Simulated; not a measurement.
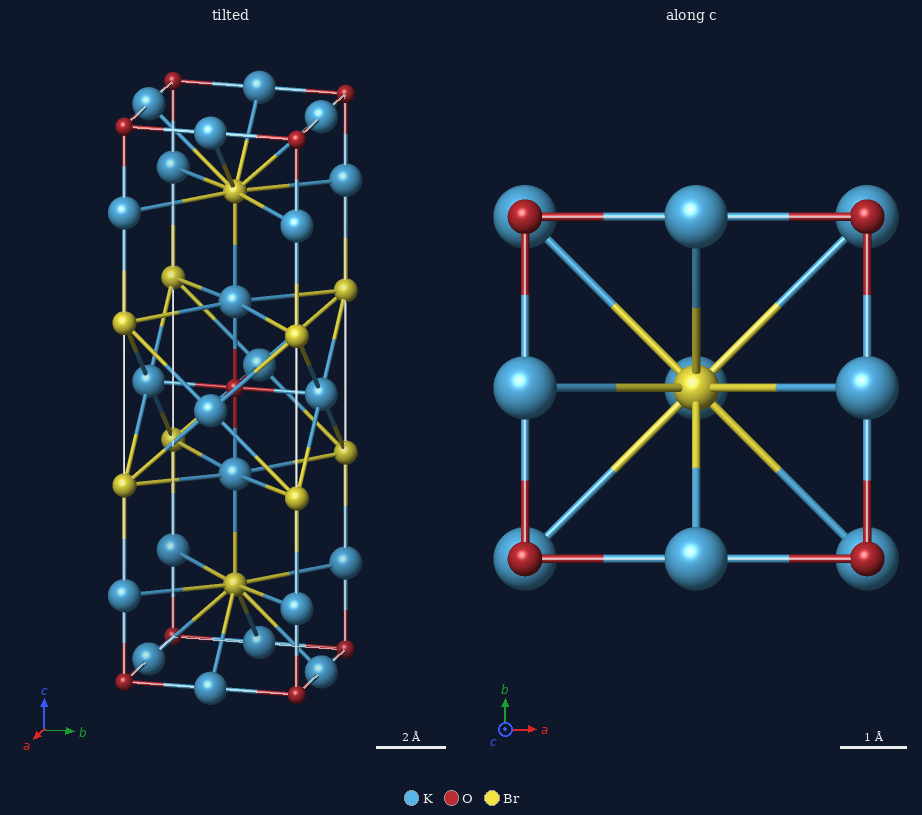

Ball-and-stick drawing of the structure, looking slightly off an axis and along the c axis. The lines enclose the conventional unit cell; boundary atoms appear with their images. Cell: a = 5.22 Å, b = 5.22 Å, c = 16.77 Å, α = 90.00°, β = 90.00°, γ = 90.00°.

Note that this is a structure as deposited in the Crystallography Open Database, scaled to 104.4 % of the listed volume, and that it hasn't been relaxed. It went into a calculation with the program.

Question: Explain the picture.

Answer: This is K4Br2O. Its lattice is body-centred tetragonal, its space group I4/mmm (No. 139). Content of the cell: 8 K, 4 Br, 2 O (Z = 2). Each O has six K in an octahedral arrangement at about 2.6 Å. Br is surrounded by nine K at about 3.3 to 3.7 Å. The bonds build a three-dimensional framework.

Calculation details: unnamed code, DFT, PAW plane waves, PBE; a kinetic-energy cutoff of 420 eV, k-points about 0.25 Å⁻¹ apart, Fermi-Dirac smearing of 0.012 eV, no spin polarisation.

Question: What is the band gap, if any?

Answer: A semiconductor at this level, with a gap of 0.97 eV on the k-mesh.

Question: How charged are the atoms, by the Bader scheme?

Answer: K +0.78 to +0.81 e; Br -0.85 e; O -1.47 e.

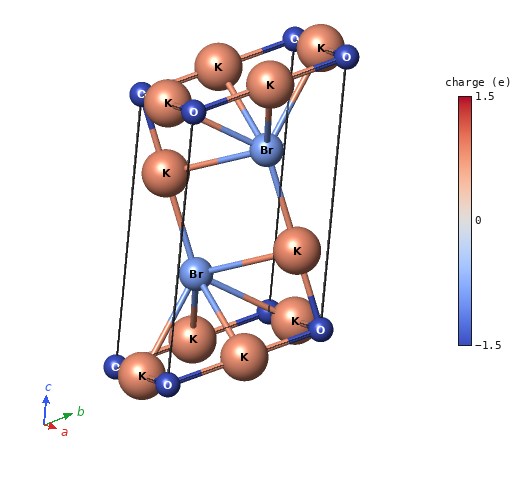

The atoms coloured by those charges. The run's cell of 7 atoms is drawn, so axes and origin can differ from the first picture.

Question: Is the structure relaxed at this level of theory?

Answer: No. The largest force is 0.07 eV/Å, on K. The pressure is 0.0 GPa, close to zero.

Cost: the run behind this (7 atoms in its input) needed 88 s of wall time on one thread (processor not recorded). The program was a development build.
